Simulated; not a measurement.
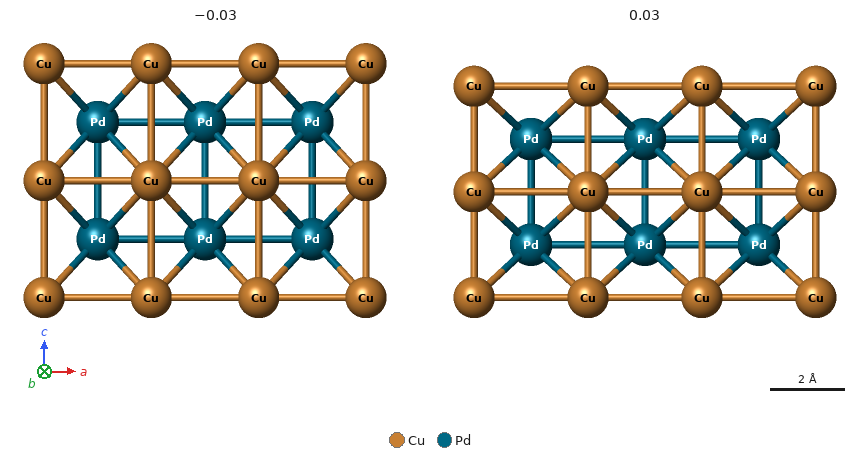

Solid CuPd (set up in Pm-3m), under biaxial strain in the a–b plane (c relaxed, atoms fixed by symmetry), with energies (extrapolated to zero smearing) counted from the relaxed crystal, which is the row at zero. The picture shows the first and the last member. Style: ball-and-stick. Shown: the cell of the calculation, repeated 3 × 1 × 2 with one cell outlined, along the b axis.

Computed with an electronic-structure code: DFT PBE, scalar-relativistic, plane waves, PAW. Settings: plane-wave cutoff 420 eV; k-point mesh 14 × 14 × 14; occupations gaussian; smearing width 0.1 eV; no spin polarisation; force threshold 0.008 eV/Å.

```json
{"strain": "−0.03", "energy (meV/atom)": "5.39", "a (Å)": "2.924", "c (Å)": "3.187"}
{"strain": "−0.02", "energy (meV/atom)": "?", "a (Å)": "?", "c (Å)": "?"}
{"strain": "−0.01", "energy (meV/atom)": "0.74", "a (Å)": "2.985", "c (Å)": "3.066"}
{"strain": "0.0", "energy (meV/atom)": "0.00", "a (Å)": "3.015", "c (Å)": "3.015"}
{"strain": "0.01", "energy (meV/atom)": "0.79", "a (Å)": "3.045", "c (Å)": "2.967"}
{"strain": "0.02", "energy (meV/atom)": "3.17", "a (Å)": "3.075", "c (Å)": "2.922"}
{"strain": "0.03", "energy (meV/atom)": "7.10", "a (Å)": "3.105", "c (Å)": "2.879"}
```

One row is withheld. What does the calculation give there?

A parabola through three neighbouring rows (−0.03, −0.01, 0.0) gives, with Lagrange weights, (0.3333)(5.39) + (1.0000)(0.74) + (−0.3333)(0.00) = 2.54 meV/atom. The calculation gives 2.75 meV/atom (a = 2.954 Å, c = 3.123 Å). The estimate is 0.21 meV/atom too low. From the first member to the last: Pd–Pd 3.187 → 2.879 Å, Cu–Cu 3.187 → 2.879 Å, Cu–Cu 2.924 → 3.105 Å.

The whole series:

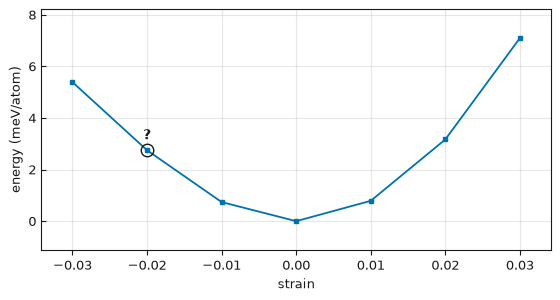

Wall times with 2 atoms in the input, where recorded: PBE single point, 4.1 s; PBE cell relaxation (6 runs), 34 to 55 s each. They ran on one thread (processor not recorded). The times give a sense of scale, and aren't a controlled comparison. The program was a development build.
